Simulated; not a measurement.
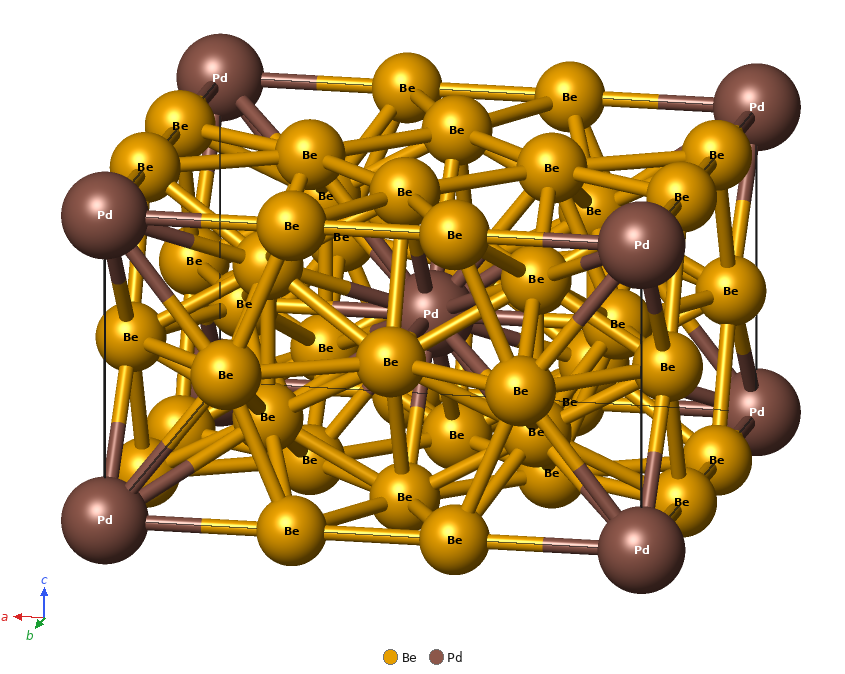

An orthographic ball-and-stick view of the structure, from a general direction. The frame is the conventional unit cell; atoms at its boundary are shown with their periodic copies. Cell: a = 7.273 Å, b = 7.273 Å, c = 4.182 Å, α = 90.00°, β = 90.00°, γ = 90.00°.

The stoichiometry is Be₁₂Pd. It is body-centred tetragonal, space group I4/mmm (No. 139). The cell holds 26 atoms (24 Be, 2 Pd), Z = 2. Taking every contact within bonding distance, one finds Be 10 to 12 (mean 11.3) and Pd 20.

The structure was taken from a structure listed in the Materials Project. Earlier steps of the study may have refined or changed the cell and positions. It went into a calculation with the program.

Timing: the run behind this (13 atoms in its input) took 3.4 min of wall time on one thread of Arm Neoverse V1. The host was shared, and the program was a development build.
